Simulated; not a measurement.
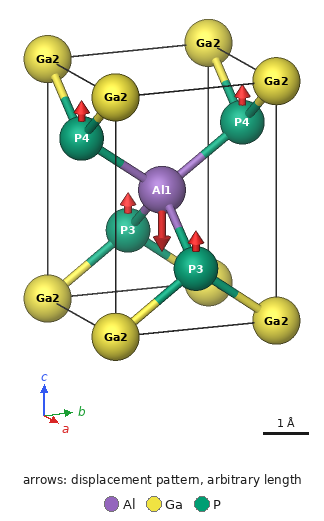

One vibrational mode of a crystal of AlGaP$_{2}$ at the zone centre. The red arrows give the relative displacements of the atoms. The picture is a ball-and-stick view of the cell of the calculation, seen slightly off an axis.

All numbers below come from DFT PBE, scalar-relativistic, plane waves, PAW.

Input
```yaml
crystal:
  lattice:
    - [3.8962596134, 0.0, 0.0]
    - [0.0, 3.8962596134, 0.0]
    - [0.0, 0.0, 5.5028672781]
  atoms:
    - { symbol: Al, position: [0.5, 0.5, 0.5] }
    - { symbol: Ga, position: [0.0, 0.0, 0.0] }
    - { symbol: P, position: [0.0, 0.5, 0.2511740898] }
    - { symbol: P, position: [0.5, 0.0, 0.7488259102] }
basis:
  ecutwfc: 420
kpoints:
  mp_grid: { grid: [8, 8, 6] }
hamiltonian:
  xc: pbe
scf:
  occupations: { method: fixed }
output:
  eigenvalues: true
phonons:
  method: dfpt
  dielectric: true
  rigid_motions: translations
  eigenvectors: true
  qmesh: [2, 2, 1]
  temperatures: { t_max: 1000, t_step: 100 }
  qpath:
    path:
      - [[0.0, 0.0, 0.0], [0.0, 0.5, 0.0], [0.5, 0.5, 0.0], [0.0, 0.0, 0.0], [0.0, 0.0, 0.5], [0.0, 0.5, 0.5], [0.5, 0.5, 0.5], [0.0, 0.0, 0.5]]
      - [[0.0, 0.5, 0.0], [0.0, 0.5, 0.5]]
      - [[0.5, 0.5, 0.0], [0.5, 0.5, 0.5]]
    npoints: 8
```

Run as
```bash
dft run input.yaml --threads 1 --pin off --max-ram 2560MiB --backend cpu --events-out ev --progress --plain --runs-dir out
```

Frequencies are those without the non-analytic (LO–TO) term.

**What mode is this, and where does it lie in the spectrum?**

This is the B₂ mode at 420 cm⁻¹, optical level 5 of 6, counted from below, infrared- and Raman-active by symmetry. The Ga atoms hardly move; the Al sublattice moves against the P sublattice, along c; the kinetic energy is shared as Al 65 %, P 35 %. Its infrared intensity is 12 (D/Å)²/amu.

The PBE phonon run behind this took 7.1 min (wall time) on one thread of Intel Xeon Platinum 8488C (Sapphire Rapids), with a peak memory of 1.5 GiB. The host was shared, so the time is rough. The program was a development build.
